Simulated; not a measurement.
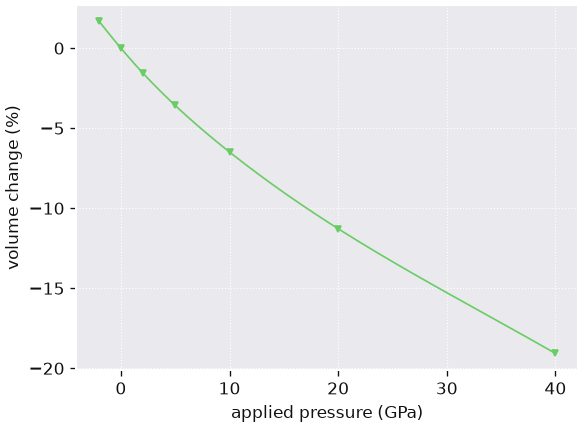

Volume change against applied pressure for MnAl, space group P4/mmm (No. 123).

The volume change falls from 1.67 % at applied pressure −2 GPa to −19.07 % at 40 GPa. The solid is metallic at every point.

Method: volume, enthalpy and cell of a crystal along a series of hydrostatic pressures at zero temperature, keeping its symmetry; changes are against the given cell; the k mesh follows the cell and the gap; plane waves with PAW datasets, Γ-centred k mesh. Level: PBE, collinear spin. The state reached is ferromagnetic.

```json
{"setting": "wave cutoff", "value": "420 eV"}
{"setting": "occupations", "value": "Gaussian"}
{"setting": "k mesh at zero pressure", "value": "16×16×12"}
{"setting": "smearing width at zero pressure", "value": "0.1 eV"}
```

Cell as given: a = 2.752 Å, b = 2.752 Å, c = 3.489 Å, α = 90.00°, β = 90.00°, γ = 90.00°; 2 atoms.

Cost: 7 timed runs behind this (inputs of 2 atoms) took 37 s to 2.3 min of wall time each (median 40 s), on one thread (processor not recorded). Of these: PBE cell relaxation, 2.3 min. The program was a development build.
